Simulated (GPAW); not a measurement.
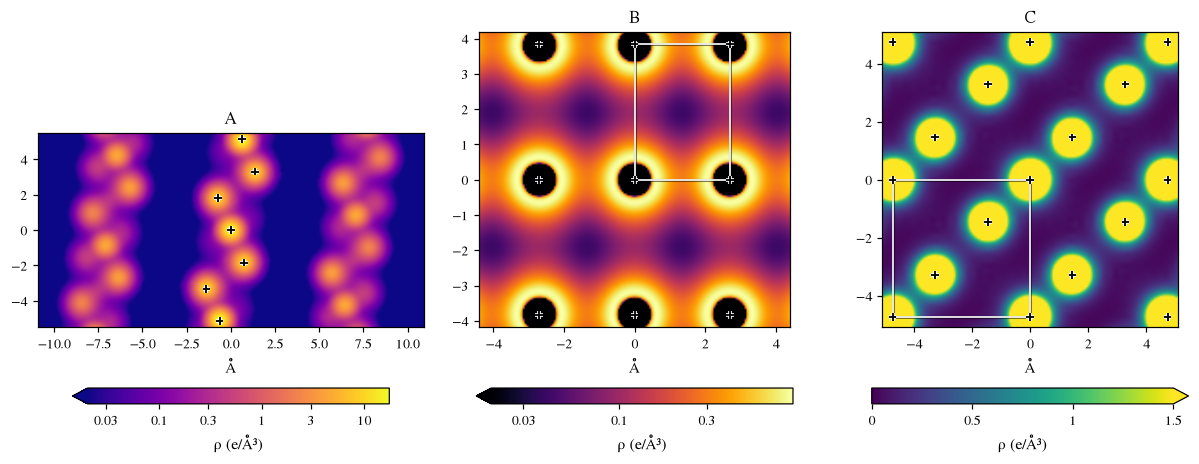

The valence charge density (pseudo) of 3 systems, each on a plane through atoms (crosses mark nuclei in the plane).

All numbers below come from Kohn-Sham DFT of a periodic cell, PBE, GPAW PAW data sets (gpaw-data 1.2.1) (GPAW 26.7.0).

System 1: SnO₂, the (001) plane of the conventional cell. Space group P4₂/mnm; computed pressure about 10 GPa in this cell.

```xyz
6
Lattice="4.7380 0.0000 0.0000 0.0000 4.7380 0.0000 0.0000 0.0000 3.1865" Properties=species:S:1:pos:R:3 pbc="T T T"
Sn    2.3690    2.3690    1.5933
Sn    0.0000    0.0000    0.0000
O     3.8240    0.9140    1.5933
O     3.2830    3.2830    0.0000
O     0.9140    3.8240    1.5933
O     1.4550    1.4550    0.0000
```

System 2: Ge, the (101) plane of the conventional cell. Space group Pm-3m; a generated structure, not necessarily the stable one.

System 3: TiO₂, the (111) plane of the conventional cell. Space group R-3m; a cell that goes back to a database of computed crystals (as listed there, or changed since), not necessarily the ambient phase.

```cif
data_structure
_symmetry_space_group_name_H-M 'P 1'
_symmetry_Int_Tables_number 1
_cell_length_a 2.9947
_cell_length_b 2.9947
_cell_length_c 20.9446
_cell_angle_alpha 90.000
_cell_angle_beta 90.000
_cell_angle_gamma 120.000
_cell_volume 162.67
loop_
_atom_site_label
_atom_site_type_symbol
_atom_site_fract_x
_atom_site_fract_y
_atom_site_fract_z
_atom_site_occupancy
Ti1 Ti 0.00000 0.00000 0.00000 1
Ti2 Ti 0.66667 0.33333 0.33333 1
Ti3 Ti 0.33333 0.66667 0.66667 1
O1 O 0.33333 0.66667 0.04620 1
O2 O 0.00000 0.00000 0.37953 1
O3 O 0.66667 0.33333 0.71287 1
O4 O 0.33333 0.66667 0.28713 1
O5 O 0.00000 0.00000 0.62047 1
O6 O 0.66667 0.33333 0.95380 1
```

> Which map belongs to which system?

Panel A is system 3, TiO₂: the plane holds Ti and O. Ti–O (1.98 Å): the density is about 0.71 e/Å³ at the midpoint. Panel B is system 2, Ge: the plane holds Ge. Ge–Ge (2.71 Å): the density is about 0.3 e/Å³ at the midpoint. Panel C is system 1, SnO₂: the plane holds Sn and O. Sn–O (2.06 Å): ρ at the midpoint is about 0.68 e/Å³.

Timing: 3 timed runs behind this (PBE single point) took 3.9 s to 6.1 min of wall time each, on one thread of Arm Neoverse V2 or Intel Xeon at 2.6 GHz (Ice Lake). The hosts were shared, so the times are rough.
